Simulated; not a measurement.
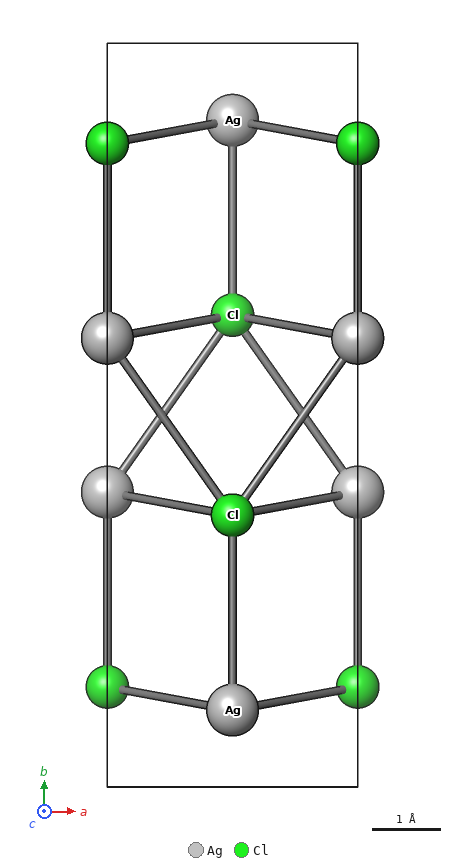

View along the c axis, drawn as a ball-and-stick model. Lines trace the edges of the conventional unit cell.

Cell dimensions are a = 3.691 Å, b = 10.963 Å, c = 3.871 Å, α = 90.00°, β = 90.00°, γ = 90.00°.

Bond cut-offs: Ag–Cl up to 3.21 Å (cut-off distances).

> Count the atoms and give the formula.

AgCl. The cell holds 4 Ag, 4 Cl, counting shared atoms by their share.

> Lattice type?

Base-centred orthorhombic.

Starting structure: a structure listed in the Materials Project. The cell was then strained or its atoms displaced on purpose. It was run through an electronic-structure code as a DFT input.

At this level of theory the cell isn't at rest (compressed, at 4 GPa), so its distances can differ from those at equilibrium, the more so the softer the solid.

Cost: the run behind this (4 atoms in its input) needed 17 s on one thread of Intel Xeon Platinum 8375C (Ice Lake), with a peak memory of 0.57 GiB. The host was shared with other jobs. The program was a development build.
